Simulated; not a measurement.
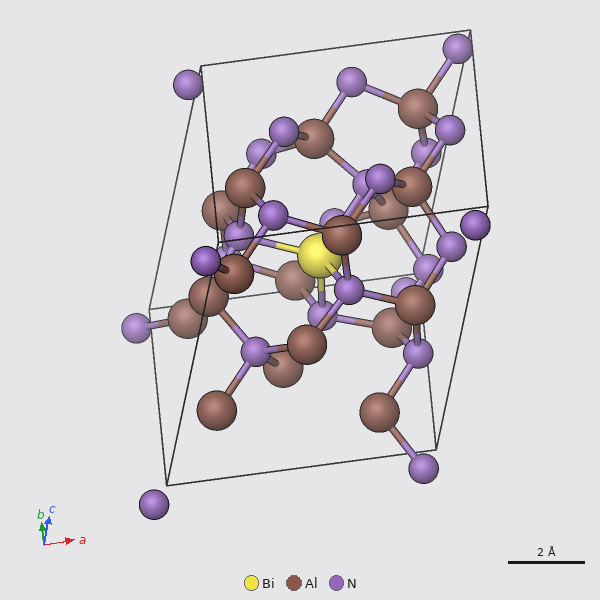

Structure drawing (ball-and-stick), viewed from a general direction. Atoms at the boundary of the supercell (the box) are drawn once for each face, edge or corner they touch. The host is AlN, in a cell of 36 sites, and the cell is neutral.

Q: What defect is present?

A: Bismuth on an aluminium site (a substitutional impurity). It is bonded to four N in a tetrahedral arrangement at about 2.2 to 2.4 Å.

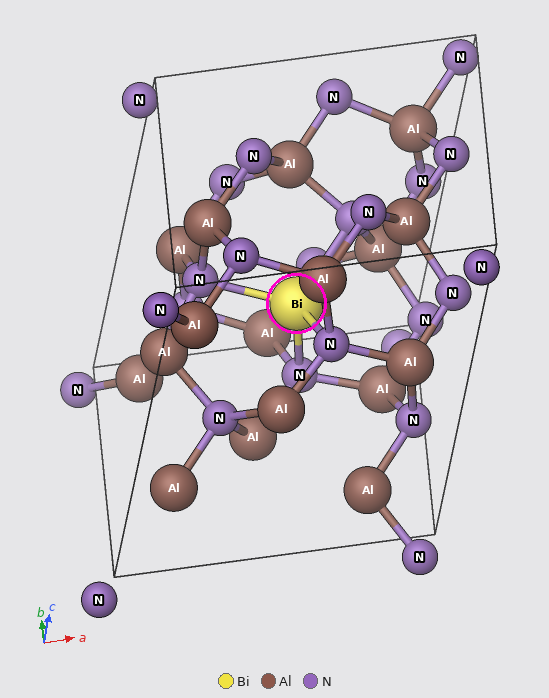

The same cell with a ring at the defect's site.

The atoms were relaxed in the host's cell with the program, DFT PBE, scalar-relativistic, plane waves, PAW.

Time and hardware: the PBE relaxation behind this (36 atoms in its input) took 20 s (wall time) on 8 threads of Arm Neoverse V1, with a peak memory of 0.68 GiB. The machine was shared with other jobs. The program was a development build.
